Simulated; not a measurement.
# Ti: a changed input and its effect

System: Ti (6 atoms in the cell).
Method of run A: DFT r2SCAN, scalar-relativistic, plane waves, PAW, no spin polarisation.

The structure derives from a Materials Project entry. Text and figures count atoms from 1; the logs count them from 0 in places.

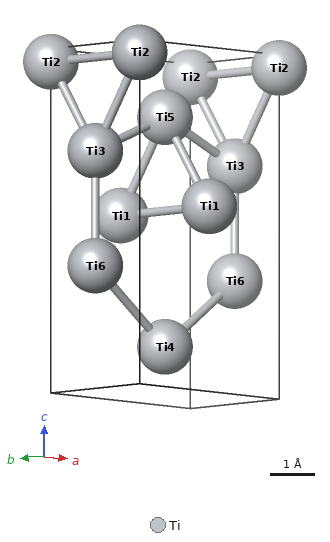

Figure 1. The structure (ball-and-stick view of the cell of the calculation, set on other vectors, seen at an oblique angle; atoms are numbered from 1 in the order of the input). An atom can appear more than once, as a periodic image.

**Input, run A**
```yaml
crystal:
  lattice:
    - [0.0, 0.0, 2.8245629368]
    - [4.5680217062, 0.0, 0.0]
    - [0.0, 7.9120456853, 0.0]
  atoms:
    - { symbol: Ti, position: [0.0, 0.5, 0.462083131] }
    - { symbol: Ti, position: [0.0, 0.0, 0.037916869] }
    - { symbol: Ti, position: [0.5, 0.0, 0.3100233681] }
    - { symbol: Ti, position: [0.5, 0.5, 0.8566432985] }
    - { symbol: Ti, position: [0.5, 0.5, 0.1899766319] }
    - { symbol: Ti, position: [0.5, 0.0, 0.6433567015] }
basis:
  ecutwfc: 500
kpoints:
  mp_grid: { grid: [16, 10, 6] }
hamiltonian:
  xc: r2scan
scf:
  occupations: { method: gaussian, width: 0.15 }
output:
  forces: true
  stress: true
  eigenvalues: true
```

Launched with:
```bash
dft run input.yaml --threads 2 --pin off --max-ram 5120MiB --backend cpu --events-out ev --progress --plain --runs-dir out
```

Hardware: 2 threads of Oxide Virtual Turin-like (Zen 5), 32 GiB of memory available, shared host.

**Output, shortened to warnings, some set-up lines, iterations and results (run A)**
```
Basis set: ecut = 500 eV, 2599 PW (Γ), exchange–correlation on 96×144×240 points (64 copies of the dense FFT grid, shifted against one another)
Symmetry: 8 space group operations
k-points: 216 of 960
Initial density: superposition of atomic densities (neutral atoms: chi_scale 0, normalization atom), corrected by the library's trained network
[...]
SCF iter   1: F=—  HF=-15024.804493 eV  |F-HF|=—  |Δ(HF+E_count)|=         —  Δρ=1.85e-2  dr2=5.07e-1  dr2_τ=6.60e-2  ethr=1.77e-3  ⟨swp⟩=6.8  Hψ=38946  notcnv=0
SCF iter   2: F=—  HF=-15024.963760 eV  |F-HF|=—  |Δ(HF+E_count)|=   1.59e-1  Δρ=7.97e-3  dr2=7.63e-2  dr2_τ=4.38e-3  ethr=7.04e-4  ⟨swp⟩=2.9  Hψ=19859  notcnv=0  defer=180
SCF iter   3: F=—  HF=-15024.966913 eV  |F-HF|=—  |Δ(HF+E_count)|=   3.15e-3  Δρ=7.13e-3  dr2=1.64e-1  dr2_τ=4.55e-3  ethr=1.06e-4  ⟨swp⟩=2.0  Hψ=13134  notcnv=0  defer=180
SCF iter   4: F=—  HF=-15024.962038 eV  |F-HF|=—  |Δ(HF+E_count)|=   4.87e-3  Δρ=2.58e-3  dr2=8.63e-3  dr2_τ=5.27e-4  ethr=1.06e-4  ⟨swp⟩=2.0  Hψ=11456  notcnv=0  defer=180
SCF iter   5: F=—  HF=-15024.964131 eV  |F-HF|=—  |Δ(HF+E_count)|=   2.09e-3  Δρ=2.29e-3  dr2=8.78e-3  dr2_τ=4.56e-4  ethr=1.20e-5  ⟨swp⟩=2.0  Hψ=11965  notcnv=0  defer=180
SCF iter   6: F=—  HF=-15024.963498 eV  |F-HF|=—  |Δ(HF+E_count)|=   6.33e-4  Δρ=4.61e-4  dr2=3.67e-4  dr2_τ=1.33e-5  ethr=1.20e-5  ⟨swp⟩=2.0  Hψ=11446  notcnv=0  defer=180
SCF iter   7: F=—  HF=-15024.963509 eV  |F-HF|=—  |Δ(HF+E_count)|=   1.09e-5  Δρ=1.46e-4  dr2=2.98e-5  dr2_τ=1.13e-6  ethr=5.09e-7  ⟨swp⟩=2.0  Hψ=11791  notcnv=0  defer=180
SCF iter   8: F=—  HF=-15024.963518 eV  |F-HF|=—  |Δ(HF+E_count)|=   9.03e-6  Δρ=5.20e-5  dr2=2.42e-6  dr2_τ=8.60e-8  ethr=4.13e-8  ⟨swp⟩=2.0  Hψ=11619  notcnv=0  defer=179
SCF iter   9: F=—  HF=-15024.963519 eV  |F-HF|=—  |Δ(HF+E_count)|=   1.09e-6  Δρ=1.75e-5  dr2=8.67e-7  dr2_τ=1.26e-8  ethr=3.36e-9  ⟨swp⟩=2.0  Hψ=11889  notcnv=0  defer=179
SCF iter  10: F=-15024.963519 eV  HF=-15024.963519 eV  |F-HF|=1.81e-8  |Δ(HF+E_count)|=   2.34e-8  Δρ=3.81e-6  dr2=2.76e-8  dr2_τ=4.79e-10  ethr=1.39e-10  ⟨swp⟩=7.0  Hψ=33680 …
SCF 1 converged in 10 iterations: F = -15024.963519 eV  dr2 = 2.76e-8
SCF converged after 10 iterations
Free energy (F): -15024.963519 eV
Harris-Foulkes:  -15024.963519 eV  (|F-HF|=1.81e-8)
Internal energy: -15024.906256 eV  (E = F + TS)
E sigma→0 (E₀):  -15024.934888 eV
Entropy (-TS):   -0.057263 eV (-9.544 meV/atom)
Fermi energy:    13.582696 eV
--- Per-component energies (eV) ---
  E_band       = -1003.358968
  E_kinetic    = 1643.927520
  E_local      = -5226.806424  (includes V_loc(G=0)·N_el)
  E_nonlocal   = 47.376606
  E_hartree    = 2180.993728
  E_xc         = -558.903417
  E_vxc        = -799.314055  (∫ρ·V_xc dr)
  E_paw        = -6343.362831  (= ΣΔE_a)
  E_vpaw       = -1085.667876  (= ΣTr[D̂ρ^β])
  E_aug_tail   = 0.000540  (compensation charges beyond the density's cutoff)
  E_vtau       = 55.147227  (kinetic-family band-sum trace: ∫τ·v_τ [+ j·A + Jᵃ·Aᵃ] dr)
  E_ewald      = -6766.611236
  E_core_change = -1.520743  (= ΣΔE_core)
  E_smearing   = -0.057263  (= −TS)
  E_closure    = -0.000000  (closes the sum)
  Σ components = -15024.963519   (vs F -15024.963519, Δ=0.00e0)
--- Forces (eV/Å), atoms counted from 1 ---
  atom   1  Ti     0.00000000     2.71825110     0.00000000
  atom   2  Ti     0.00000000    -2.71825110    -0.00000000
  atom   3  Ti     0.00000000     2.68979389     0.00000000
  atom   4  Ti     0.00000000    -0.82263452    -0.00000000
  atom   5  Ti     0.00000000    -2.68979389    -0.00000000
  atom   6  Ti     0.00000000     0.82263452     0.00000000
  max |Σ_I F_I| component: 0.00e0 eV/Å
--- Stress (GPa, compression-positive) ---
        3.345493      -0.000000      -0.000000
       -0.000000       8.081502       0.000000
       -0.000000       0.000000       2.881352
  P = ⅓ Tr σ = 4.7694 GPa (47.694 kbar)
```

For run B the input was changed thus:
```diff
-    - { symbol: Ti, position: [0.0, 0.5, 0.462083131] }
-    - { symbol: Ti, position: [0.0, 0.0, 0.037916869] }
-    - { symbol: Ti, position: [0.5, 0.0, 0.3100233681] }
-    - { symbol: Ti, position: [0.5, 0.5, 0.8566432985] }
-    - { symbol: Ti, position: [0.5, 0.5, 0.1899766319] }
-    - { symbol: Ti, position: [0.5, 0.0, 0.6433567015] }
+    - { symbol: Ti, position: [0.0, 0.5, 0.5284376518] }
+    - { symbol: Ti, position: [0.0, 0.0, -0.0284376518] }
+    - { symbol: Ti, position: [0.5, 0.0, 0.3508158072] }
+    - { symbol: Ti, position: [0.5, 0.5, 0.8158508594] }
+    - { symbol: Ti, position: [0.5, 0.5, 0.1491841928] }
+    - { symbol: Ti, position: [0.5, 0.0, 0.6841491406] }
```

How does run B compare with run A?

With the same functional and potentials, run B lies 104.1 meV per atom lower. The pressure goes from 4.77 to 2.70 GPa. The largest force goes from 2.718 to 1.952 eV/Å. The number of SCF iterations is the same.

**Output, shortened to warnings, some set-up lines, iterations and results (run B)**
```
Basis set: ecut = 500 eV, 2599 PW (Γ), exchange–correlation on 96×144×240 points (64 copies of the dense FFT grid, shifted against one another)
Symmetry: 8 space group operations
k-points: 216 of 960
Initial density: superposition of atomic densities (neutral atoms: chi_scale 0, normalization atom), corrected by the library's trained network
[...]
SCF iter   1: F=—  HF=-15025.442628 eV  |F-HF|=—  |Δ(HF+E_count)|=         —  Δρ=1.81e-2  dr2=3.87e-1  dr2_τ=6.03e-2  ethr=1.77e-3  ⟨swp⟩=6.5  Hψ=38442  notcnv=0
SCF iter   2: F=—  HF=-15025.589461 eV  |F-HF|=—  |Δ(HF+E_count)|=   1.47e-1  Δρ=7.59e-3  dr2=7.56e-2  dr2_τ=3.70e-3  ethr=5.38e-4  ⟨swp⟩=2.9  Hψ=20283  notcnv=0  defer=178
SCF iter   3: F=—  HF=-15025.592643 eV  |F-HF|=—  |Δ(HF+E_count)|=   3.18e-3  Δρ=7.87e-3  dr2=1.44e-1  dr2_τ=5.46e-3  ethr=1.05e-4  ⟨swp⟩=2.0  Hψ=13246  notcnv=0  defer=178
SCF iter   4: F=—  HF=-15025.586468 eV  |F-HF|=—  |Δ(HF+E_count)|=   6.17e-3  Δρ=2.52e-3  dr2=7.36e-3  dr2_τ=4.94e-4  ethr=1.05e-4  ⟨swp⟩=2.0  Hψ=12443  notcnv=0  defer=178
SCF iter   5: F=—  HF=-15025.588073 eV  |F-HF|=—  |Δ(HF+E_count)|=   1.60e-3  Δρ=6.30e-4  dr2=3.79e-4  dr2_τ=1.66e-5  ethr=1.02e-5  ⟨swp⟩=2.0  Hψ=11869  notcnv=0  defer=178
SCF iter   6: F=—  HF=-15025.588166 eV  |F-HF|=—  |Δ(HF+E_count)|=   9.33e-5  Δρ=4.54e-4  dr2=5.34e-4  dr2_τ=1.69e-5  ethr=5.26e-7  ⟨swp⟩=2.0  Hψ=12249  notcnv=0  defer=178
SCF iter   7: F=—  HF=-15025.588143 eV  |F-HF|=—  |Δ(HF+E_count)|=   2.36e-5  Δρ=1.16e-4  dr2=2.94e-5  dr2_τ=1.09e-6  ethr=5.26e-7  ⟨swp⟩=2.0  Hψ=11438  notcnv=0  defer=178
SCF iter   8: F=—  HF=-15025.588143 eV  |F-HF|=—  |Δ(HF+E_count)|=   1.46e-7  Δρ=3.45e-5  dr2=1.44e-6  dr2_τ=4.48e-8  ethr=4.09e-8  ⟨swp⟩=2.0  Hψ=10841  notcnv=0  defer=182
SCF iter   9: F=—  HF=-15025.588143 eV  |F-HF|=—  |Δ(HF+E_count)|=   3.87e-7  Δρ=1.19e-5  dr2=4.93e-7  dr2_τ=6.59e-9  ethr=2.00e-9  ⟨swp⟩=2.0  Hψ=11663  notcnv=0  defer=182
SCF iter  10: F=-15025.588143 eV  HF=-15025.588143 eV  |F-HF|=2.25e-8  |Δ(HF+E_count)|=   5.74e-9  Δρ=3.07e-6  dr2=2.69e-8  dr2_τ=4.51e-10  ethr=1.39e-10  ⟨swp⟩=6.6  Hψ=31635 …
SCF 1 converged in 10 iterations: F = -15025.588143 eV  dr2 = 2.69e-8
SCF converged after 10 iterations
Free energy (F): -15025.588143 eV
Harris-Foulkes:  -15025.588143 eV  (|F-HF|=2.25e-8)
Internal energy: -15025.532779 eV  (E = F + TS)
E sigma→0 (E₀):  -15025.560461 eV
Entropy (-TS):   -0.055364 eV (-9.227 meV/atom)
Fermi energy:    13.597227 eV
--- Per-component energies (eV) ---
  E_band       = -1003.339209
  E_kinetic    = 1640.850399
  E_local      = -5043.819239  (includes V_loc(G=0)·N_el)
  E_nonlocal   = 46.023674
  E_hartree    = 2090.492638
  E_xc         = -558.477141
  E_vxc        = -798.490436  (∫ρ·V_xc dr)
  E_paw        = -6342.274267  (= ΣΔE_a)
  E_vpaw       = -1083.873658  (= ΣTr[D̂ρ^β])
  E_aug_tail   = 0.000567  (compensation charges beyond the density's cutoff)
  E_vtau       = 54.989499  (kinetic-family band-sum trace: ∫τ·v_τ [+ j·A + Jᵃ·Aᵃ] dr)
  E_ewald      = -6856.808667
  E_core_change = -1.520743  (= ΣΔE_core)
  E_smearing   = -0.055364  (= −TS)
  E_closure    = 0.000000  (closes the sum)
  Σ components = -15025.588143   (vs F -15025.588143, Δ=0.00e0)
--- Forces (eV/Å), atoms counted from 1 ---
  atom   1  Ti     0.00000000    -1.95246556    -0.00000000
  atom   2  Ti     0.00000000     1.95246556     0.00000000
  atom   3  Ti     0.00000000    -0.69172678    -0.00000000
  atom   4  Ti     0.00000000     1.78077792     0.00000000
  atom   5  Ti     0.00000000     0.69172678     0.00000000
  atom   6  Ti     0.00000000    -1.78077792    -0.00000000
  max |Σ_I F_I| component: 4.44e-16 eV/Å
--- Stress (GPa, compression-positive) ---
        1.729568      -0.000000      -0.000000
       -0.000000       4.861935       0.000000
       -0.000000       0.000000       1.514104
  P = ⅓ Tr σ = 2.7019 GPa (27.019 kbar)
```

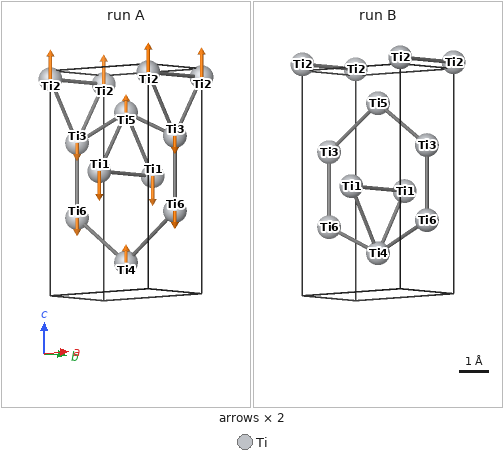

Figure 2. The two input geometries at one scale (ball-and-stick view of the cell of the calculation, set on other vectors, seen at an oblique angle). The orange arrows on the first give the shifts of the atoms relative to the cell, with their mean removed, magnified 2 times. The largest moves, 0.52 Å, are those of Ti1 and Ti2. (The mean shift of all atoms is removed.) The lattice vectors keep their values. Among the contacts that change: Ti1–Ti4 3.426 → 2.677 Å, Ti1–Ti5 2.575 → 3.316 Å, Ti4–Ti6 2.840 → 2.510 Å, Ti3–Ti5 2.474 → 2.786 Å.

**The two runs side by side**

```tsv
quantity	run A	run B
outcome	converged	converged
free energy per atom (eV)	−2504.1606	−2504.2647
energy per atom, smearing taken to zero (eV)	−2504.1558	−2504.2601
gap on the mesh (eV)	0.00	0.00
pressure (GPa)	4.77	2.70
largest force (eV/Å)	2.718	1.952
SCF iterations	10	10
irreducible k-points	216	216
plane waves at Γ	2599	2599
wall time (shared host)	40 s	32 s
```
